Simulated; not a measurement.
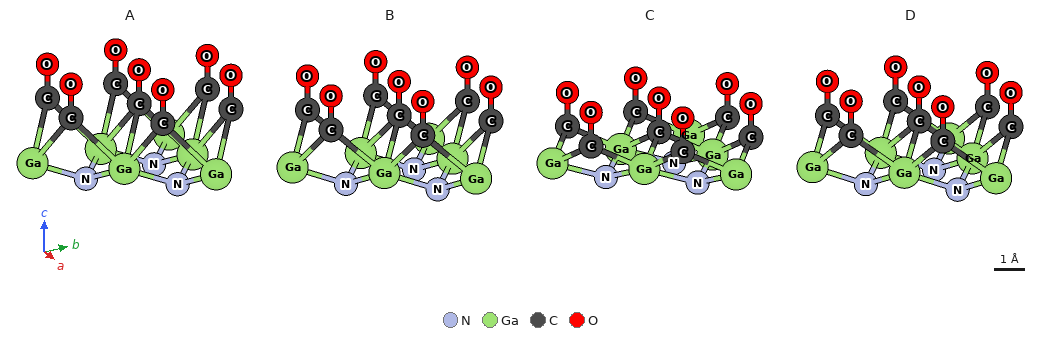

4 geometries from one constrained relaxation of a slab of composition Ga$_{4}$CN$_{4}$O (cut from the P6_3mc phase), in shuffled order. A ball-and-stick model of the atoms within 4.2 Å of the atom that moves most (axes of the 3 × 2 repeat of the cell, outlined in the plane, without the vacuum), seen slightly off an axis.

Case: CO put at a hollow Ga-N site. The slab is the (0 0 1) face of GaN with CO on it. 4 atoms are held fixed.

Computed with DFT PBEsol, scalar-relativistic, plane waves, PAW. (plane-wave cutoff 420 eV; k-point mesh 9 × 9 × 1; occupations gaussian; smearing width 0.05 eV; no spin polarisation; dipole correction; atoms relaxed in a fixed cell; force threshold 0.03 eV/Å; at most 70 steps)

**Put them in the order of the run, from the start to the converged end.**

C, D, B, A. They are steps 0, 2, 3, 8, at +2.737 eV per cell of the calculation, +0.457 eV per cell of the calculation, +0.174 eV per cell of the calculation relative to the last. The largest moves, 0.97 Å, are those of C and O atoms. By element the largest moves are O 0.97 Å, C 0.96 Å, N 0.06 Å, Ga 0.01 Å. The lattice vectors keep their values. Some distances before and after: C–Ga 2.037 → 2.599 Å, Ga–N 1.923 → 1.942 Å. Over 8 geometry steps the energy falls by 2.737 eV per cell of the calculation. The largest force component left free by the constraints goes from 4.4 to 0.021 eV/Å.

Limits of the set-up: the periodic images lie only 3.2 Å apart, so the values are limited by the cell's size.

The PBEsol relaxation behind this (10 atoms in its input) took 85 s on 2 threads of Intel Xeon Platinum 8259CL (Skylake/Cascade Lake), with a peak memory of 0.62 GiB. Command: `dft run input.yaml --threads 2 --pin off --max-ram 5120MiB --backend cpu --events-out ev --progress --plain --runs-dir out`. The host was shared, so the time is rough. The program was a development build.
